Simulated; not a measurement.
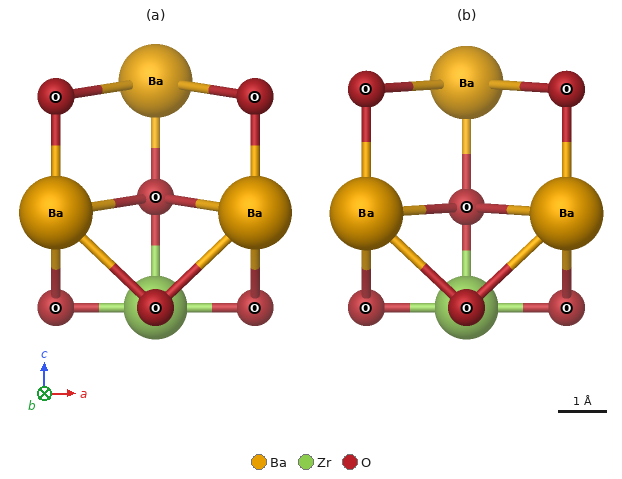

The structure of solid Ba$_{2}$ZrO$_{4}$ (set up in I4/mmm) (coarse preliminary run) before (left) and after (right) a relaxation, at one scale.

The picture is a ball-and-stick view of the atoms within 4.2 Å of the atom that moves most (axes of the conventional cell (2 times the calculation's cell)), seen along the b axis. Lengths and directions refer to the drawn axes.

All numbers below come from an electronic-structure code, DFT PBE, scalar-relativistic, plane waves, PAW. (plane-wave cutoff 420 eV; k-point mesh 6 × 6 × 6; occupations gaussian; smearing width 0.1 eV; no spin polarisation; cell and atoms relaxed; force threshold 0.05 eV/Å; at most 80 steps)

Question: Summarise the run.

Answer: After 4 accepted moves (5 points after the start) the energy has fallen by 0.499 eV per cell of the calculation. The largest force component goes from 2.3 to 0.03 eV/Å. Pressure: −1.42 GPa at the start and 0.07 GPa at the end. The SCF was repeated once at an unchanged geometry on a basis and grid sized afresh for the cell, which shifted the energy by 0.7 meV per cell of the calculation at most. The largest moves relative to the cell, 0.19 Å, are those of O atoms. Ba and Zr stay in place. Cell: a = b 4.205 → 4.225 Å (+0.5 %), c 13.587 → 13.473 Å (−0.8 %). Volume +0.1 %. Among the contacts that change: O–Zr 2.337 → 2.127 Å, Ba–O 2.451 → 2.623 Å, O–Zr 2.102 → 2.113 Å, Ba–O 2.905 → 2.900 Å. Among the angles between lasting bonds that change: Ba–O–Ba 167.3° → 174.6°, Ba–O–Ba 96.4° → 92.7°, Ba–O–Zr 83.6° → 87.3°. The space group stays I4/mmm (No. 139).

A run of the PBE cell relaxation behind this (7 atoms in its input) took 16 s of wall time on 4 threads of Arm Neoverse V2. The command was `dft run input.yaml --threads 4 --pin off --max-ram 9216MiB --backend cpu --events-out ev --progress --plain --runs-dir out`. The host was shared, and the program was a development build.
